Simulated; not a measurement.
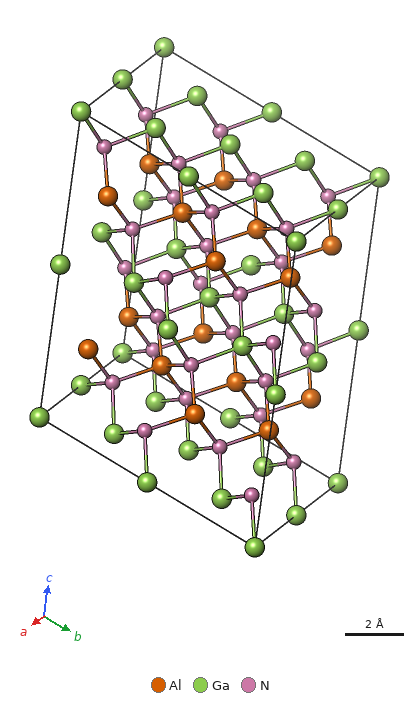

The structure as given in the input (ball-and-stick view of the cell of the calculation, seen slightly off an axis). An atom can appear more than once, as a periodic image. Near neighbours in the periodic cell (some may lie outside the picture): Al has 3 N at 1.86 to 1.93 Å; Al has 4 N at 1.86 to 1.92 Å; Ga has 4 N at 1.90 to 2.00 Å; Ga has 3 N at 1.92 to 2.01 Å; N has 2 Al at 1.86 to 1.93 Å and 2 Ga at 1.90 to 2.01 Å.

# Geometry relaxation, with input and output: Al₁₆Ga₁₆N₃₁ (part 1 of 4)

System: Al₁₆Ga₁₆N₃₁ (defect cell, 63 atoms in the cell).
Method: DFT PBE, scalar-relativistic, plane waves, PAW, spin-polarised.

The structure derives from a Materials Project entry.

The input
```yaml
crystal:
  lattice:
    - [-6.281754, -6.281754, 0.0]
    - [6.281754, -6.281754, 0.0]
    - [0.0, 6.281754, 8.847676]
  atoms:
    - { symbol: Al, position: [0.8752399665, 0.1294260049, 0.2517108331], spin: 0.5 }
    - { symbol: Al, position: [0.875, 0.125, 0.75] }
    - { symbol: Al, position: [0.875, 0.625, 0.75] }
    - { symbol: Al, position: [0.375, 0.125, 0.25] }
    - { symbol: Al, position: [0.625, 0.375, 0.75] }
    - { symbol: Al, position: [0.875, 0.625, 0.25] }
    - { symbol: Al, position: [0.375, 0.125, 0.75] }
    - { symbol: Al, position: [0.625, 0.375, 0.25] }
    - { symbol: Al, position: [0.375, 0.625, 0.75] }
    - { symbol: Al, position: [0.628637183, 0.8733321084, 0.2508382269], spin: 0.5 }
    - { symbol: Al, position: [0.125, 0.375, 0.75] }
    - { symbol: Al, position: [0.375, 0.625, 0.25] }
    - { symbol: Al, position: [0.625, 0.875, 0.75] }
    - { symbol: Al, position: [0.125, 0.375, 0.25] }
    - { symbol: Al, position: [0.125, 0.875, 0.25] }
    - { symbol: Al, position: [0.125, 0.875, 0.75] }
    - { symbol: Ga, position: [0.0, 0.0, 0.0] }
    - { symbol: Ga, position: [-0.0003910721, -0.0001290565, 0.4993819358], spin: 0.5 }
    - { symbol: Ga, position: [0.0, 0.5, 0.5] }
    - { symbol: Ga, position: [0.5, 0.0, 0.0] }
    - { symbol: Ga, position: [0.7495025433, 0.2466656144, 0.4927312967], spin: 0.5 }
    - { symbol: Ga, position: [0.0, 0.5, 0.0] }
    - { symbol: Ga, position: [0.5, 0.0, 0.5] }
    - { symbol: Ga, position: [0.75, 0.25, 0.0] }
    - { symbol: Ga, position: [0.5, 0.5, 0.5] }
    - { symbol: Ga, position: [0.75, 0.75, 0.0] }
    - { symbol: Ga, position: [0.25, 0.25, 0.5] }
    - { symbol: Ga, position: [0.5, 0.5, 0.0] }
    - { symbol: Ga, position: [0.75, 0.75, 0.5] }
    - { symbol: Ga, position: [0.25, 0.25, 0.0] }
    - { symbol: Ga, position: [0.25, 0.75, 0.0] }
    - { symbol: Ga, position: [0.25, 0.75, 0.5] }
    - { symbol: "N", position: [0.809566, 0.059566, 0.869132] }
    - { symbol: "N", position: [0.5604943962, 0.3072731473, 0.3681376751] }
    - { symbol: "N", position: [0.809566, 0.559566, 0.869132] }
    - { symbol: "N", position: [0.309566, 0.059566, 0.369132] }
    - { symbol: "N", position: [0.559566, 0.309566, 0.869132] }
    - { symbol: "N", position: [0.809566, 0.559566, 0.369132] }
    - { symbol: "N", position: [0.309566, 0.059566, 0.869132] }
    - { symbol: "N", position: [0.559566, 0.809566, 0.869132] }
    - { symbol: "N", position: [0.0591768389, 0.3141005634, 0.3736554059] }
    - { symbol: "N", position: [0.309566, 0.559566, 0.869132] }
    - { symbol: "N", position: [0.5572979969, 0.8078227661, 0.3691450852] }
    - { symbol: "N", position: [0.059566, 0.309566, 0.869132] }
    - { symbol: "N", position: [0.309566, 0.559566, 0.369132] }
    - { symbol: "N", position: [0.059566, 0.809566, 0.869132] }
    - { symbol: "N", position: [0.0552976047, 0.8114092746, 0.366934873] }
    - { symbol: "N", position: [0.940434, 0.440434, 0.630868] }
    - { symbol: "N", position: [0.690434, 0.190434, 0.630868] }
    - { symbol: "N", position: [0.940434, 0.440434, 0.130868] }
    - { symbol: "N", position: [0.687728021, 0.1931246749, 0.1307606198] }
    - { symbol: "N", position: [0.9365495152, 0.9357903251, 0.1299457051] }
    - { symbol: "N", position: [0.440434, 0.440434, 0.630868] }
    - { symbol: "N", position: [0.6933266847, 0.6924850231, 0.1330372341] }
    - { symbol: "N", position: [0.940434, 0.940434, 0.630868] }
    - { symbol: "N", position: [0.190434, 0.190434, 0.630868] }
    - { symbol: "N", position: [0.440434, 0.440434, 0.130868] }
    - { symbol: "N", position: [0.690434, 0.690434, 0.630868] }
    - { symbol: "N", position: [0.190434, 0.190434, 0.130868] }
    - { symbol: "N", position: [0.4422611252, 0.9388872748, 0.1357330557] }
    - { symbol: "N", position: [0.190434, 0.690434, 0.130868] }
    - { symbol: "N", position: [0.440434, 0.940434, 0.630868] }
    - { symbol: "N", position: [0.190434, 0.690434, 0.630868] }
magnetization:
  spin_polarized: true
basis:
  ecutwfc: 420
  fft_grid_basis: typed
kpoints:
  mp_grid: { grid: [2, 2, 2] }
hamiltonian:
  xc: pbe
  pseudopotentials: { kind: paw }
scf:
  occupations: { method: gaussian, width: 0.05 }
output:
  forces: true
  stress: false
  eigenvalues: false
  bader: false
  write_density: false
  volumetric_format: npy
  populations: true
relax:
  adjacent_minimum: "off"
  max_steps: 30
  f_tol: 0.05
```

Run as:
```bash
dft run input.yaml --threads 8 --pin off --max-ram 16384MiB --backend cpu --events-out ev --progress --plain --runs-dir out
```

Log
```
settings of this run that can trade accuracy for cost: output.eigenvalues: false. Do not mix this run's numbers with those of runs without the same settings; the input reference describes each key
Engine: dft, aarch64-unknown-linux-gnu
Pseudopotentials: kind: paw
Pseudopotential: Al, paw, valence charge 3, recommended cutoff 420 eV (normal), Al.paw
Pseudopotential: Ga, paw, valence charge 13, recommended cutoff 420 eV (normal), Ga.paw
Pseudopotential: N, paw, valence charge 5, recommended cutoff 420 eV (normal), N.paw
Functional definition: PBE
  parameter kappa = 0.804
  parameter beta = 0.06672455060314922
  exchange = pbe_x(kappa = kappa, mu = beta*pi^2/3)
  correlation = pbe_c(beta = beta)
Crystal: 63 atoms, lattice volume = 698.266 Å³
Basis set: ecut = 420 eV, 13609 PW (Γ), exchange–correlation on 120×120×150 points (8 copies of the dense FFT grid, shifted against one another)
Bands: 270, of which v1, the nominal top of the filled ones, is band 206 counted from 1 (205 counted from 0)
Symmetry: 1 space group operations
Space group: P1 (ITA 1), of the structure as read, at distance tolerance 8.9e-5 Å
Magnetic group: BNS 1.1 (UNI 1), of the structure as read, at distance tolerance 8.9e-5 Å
k-points: 8
Non-local potential: Al, projectors of the file, l = 0: 2, l = 1: 2, l = 2: 1
Non-local potential: Ga, projectors of the file, l = 0: 2, l = 1: 2, l = 2: 3, l = 3: 1
Non-local potential: N, projectors of the file, l = 0: 2, l = 1: 2, l = 2: 1
PAW form: soft (Blöchl's): semilocal exchange-correlation on the pseudo side does not see the compensation charge
PAW one-centre angular grid: Al, 110 points (default); XC on 64 Gauss nodes
PAW one-centre angular grid: Ga, 590 points (default); XC on 64 Gauss nodes
PAW one-centre angular grid: N, 110 points (default); XC on 64 Gauss nodes
Initial density: superposition of atomic densities (chi_scale 0.1, normalization cell, long waves kept (reshape's long-wave potential 0.23 eV rms))
Starting moments: Σ|m| = 2 μB on 4 of 63 sites
Initial wavefunctions: pseudopotential atomic-orbital guess
Functional: x = pbe(κ = 0.804, μ = 0.2195149727645171), c = pbe(β = 0.06672455060314922)
SCF iter   1: F=—  HF=-81114.901833 eV  |F-HF|=—  |Δ(HF+E_count)|=         —  Δρ=6.28e-2 (↑5.96e-2 ↓6.28e-2)  dr2=1.05e2  dr2_m=1.08e0  M=0.450 μB ∫|m|=0.552 μB  β_m=0.30  ethr=3.10e-3  ⟨swp⟩=5.6  Hψ=16262  notcnv=0  defer=324
preconditioner: auto → Kerker (q_TF=auto, 2.498 Å⁻¹)  [metal: Δε(μ)=0.032 eV  Ē_g=16.400 eV  σ=0.050 eV  W_gap=0.35  n_scr=186 (ndim 8)  ℏωp=28.5 eV  f_vac=0.000  D(μ)=7.44/eV (n_scr^D=30)]
spin=Collinear: Kerker preconditioning applied to the charge; magnetization (m = ρ↑ − ρ↓) channel mixes plain (no charge-response kernel on spin).
SCF iter   2: F=—  HF=-81095.149831 eV  |F-HF|=—  |Δ(HF+E_count)|=    1.98e1  Δρ=3.81e-2 (↑3.57e-2 ↓3.81e-2)  dr2=3.77e1  dr2_m=5.28e-1  M=0.398 μB ∫|m|=0.482 μB  β_m=0.30  ethr=3.10e-3  ⟨swp⟩=2.1  Hψ=6619  notcnv=0  defer=897
SCF iter   3: F=—  HF=-81085.364820 eV  |F-HF|=—  |Δ(HF+E_count)|=    9.79e0  Δρ=1.77e-2 (↑1.67e-2 ↓1.77e-2)  dr2=4.39e0  dr2_m=2.61e-1  M=0.336 μB ∫|m|=0.410 μB  β_m=0.30  ethr=3.10e-3  ⟨swp⟩=3.3  Hψ=7260  notcnv=0  defer=897
SCF iter   4: F=—  HF=-81084.685922 eV  |F-HF|=—  |Δ(HF+E_count)|=   6.79e-1  Δρ=5.65e-3 (↑5.65e-3 ↓5.54e-3)  dr2=3.64e-1  dr2_m=1.30e-1  M=0.323 μB ∫|m|=0.374 μB  β_m=0.30  ethr=1.07e-3  ⟨swp⟩=2.1  Hψ=5007  notcnv=0  defer=901
SCF iter   5: F=—  HF=-81084.742912 eV  |F-HF|=—  |Δ(HF+E_count)|=   5.70e-2  Δρ=4.57e-3 (↑4.57e-3 ↓4.10e-3)  dr2=1.91e-1  dr2_m=6.52e-2  M=0.318 μB ∫|m|=0.359 μB  β_m=0.30  ethr=8.86e-5  ⟨swp⟩=2.0  Hψ=3503  notcnv=0  defer=901
SCF iter   6: F=—  HF=-81084.776720 eV  |F-HF|=—  |Δ(HF+E_count)|=   3.38e-2  Δρ=2.38e-3 (↑2.38e-3 ↓2.29e-3)  dr2=2.25e-2  dr2_m=3.25e-2  M=0.332 μB ∫|m|=0.365 μB  β_m=0.30  ethr=4.65e-5  ⟨swp⟩=2.0  Hψ=5062  notcnv=0  defer=901
SCF iter   7: F=—  HF=-81084.777453 eV  |F-HF|=—  |Δ(HF+E_count)|=   7.33e-4  Δρ=1.71e-3 (↑1.59e-3 ↓1.71e-3)  dr2=1.45e-2  dr2_m=1.63e-2  M=0.327 μB ∫|m|=0.356 μB  β_m=0.30  ethr=5.48e-6  ⟨swp⟩=2.1  Hψ=5354  notcnv=0  defer=901
Mixer restart at iter 7: flushing history
spin-set hold released at iteration 7 (site moments contracting): the magnetisation degrees of freedom join the quasi-Newton model from the next iteration; the mixer history was flushed
SCF iter   8: F=—  HF=-81084.778875 eV  |F-HF|=—  |Δ(HF+E_count)|=   1.42e-3  Δρ=1.24e-3 (↑1.12e-3 ↓1.24e-3)  dr2=1.16e-2  dr2_m=8.21e-3  M=0.323 μB ∫|m|=0.351 μB  β_m=0.65  ethr=3.52e-6  ⟨swp⟩=1.2  Hψ=3422  notcnv=0  defer=901
SCF iter   9: F=—  HF=-81084.779984 eV  |F-HF|=—  |Δ(HF+E_count)|=   1.11e-3  Δρ=1.30e-4 (↑1.26e-4 ↓1.30e-4)  dr2=3.43e-3  dr2_m=2.30e-5  M=0.316 μB ∫|m|=0.340 μB  β_m=0.82  ethr=2.81e-6  ⟨swp⟩=2.0  Hψ=4920  notcnv=0  defer=901
SCF iter  10: F=—  HF=-81084.779566 eV  |F-HF|=—  |Δ(HF+E_count)|=   4.18e-4  Δρ=9.24e-5 (↑9.24e-5 ↓8.70e-5)  dr2=1.07e-3  dr2_m=2.40e-6  M=0.318 μB ∫|m|=0.343 μB  β_m=0.76  ethr=8.34e-7  ⟨swp⟩=2.3  Hψ=5337  notcnv=0  defer=901
SCF iter  11: F=—  HF=-81084.779358 eV  |F-HF|=—  |Δ(HF+E_count)|=   2.08e-4  Δρ=5.45e-5 (↑5.32e-5 ↓5.45e-5)  dr2=1.32e-4  dr2_m=3.65e-6  M=0.324 μB ∫|m|=0.350 μB  β_m=0.72  ethr=2.60e-7  ⟨swp⟩=2.0  Hψ=6279  notcnv=0  defer=901
SCF iter  12: F=—  HF=-81084.779328 eV  |F-HF|=—  |Δ(HF+E_count)|=   3.03e-5  Δρ=2.76e-5 (↑2.16e-5 ↓2.76e-5)  dr2=3.85e-5  dr2_m=1.81e-6  M=0.326 μB ∫|m|=0.352 μB  β_m=0.79  ethr=1.52e-8  ⟨swp⟩=2.0  Hψ=11594  notcnv=0
SCF iter  13: F=—  HF=-81084.779325 eV  |F-HF|=—  |Δ(HF+E_count)|=   2.24e-6  Δρ=1.59e-5 (↑1.44e-5 ↓1.59e-5)  dr2=1.58e-5  dr2_m=2.99e-7  M=0.327 μB ∫|m|=0.353 μB  β_m=0.79  ethr=9.38e-9  ⟨swp⟩=3.1  Hψ=10887  notcnv=0
SCF iter  14: F=-81084.779320 eV  HF=-81084.779322 eV  |F-HF|=2.14e-6  |Δ(HF+E_count)|=   2.90e-6  Δρ=5.58e-6 (↑5.58e-6 ↓5.33e-6)  dr2=2.80e-6  dr2_m=3.32e-8  M=0.328 μB ∫|m|=0.354 μB  ethr=3.83e-9  ⟨swp⟩=3.0  Hψ=9723  notcnv=0
SCF 1 converged in 14 iterations: F = -81084.779320 eV  dr2 = 2.80e-6
  greatest PAW one-centre occupation: 0.995 electrons in one spin orbital (limit 2), on the Ga atom at site 18 (counted from 0), in its partial waves of l = 2
relax step   1: F+E_penalty+E_count = -81084.77932028 eV  Δ(F+E_penalty+E_count) = +0.000e0 eV  max|allowed force component| = 9.156e-1 eV/Å  Δτ_max = 0.0000 Å  (14 SCF iters, dr2 threshold 6.25e-5 eV, accepted)
Initial density: handed on by an earlier stage of this run
Starting moments: Σ|m| = 2 μB on 4 of 63 sites; this step starts from the density that it was given
Initial wavefunctions: those handed on with the density
iter 1 solved again at ethr=1.98e-5 eV; its pass at ethr=3.10e-3 eV (dr2=8.12e-2 eV) is discarded
```

The run behind this (63 atoms in its input) needed 5.6 min (wall time) on 8 threads of Arm Neoverse N1, with a peak memory of 7.3 GiB. The host was shared, and the program was a development build.
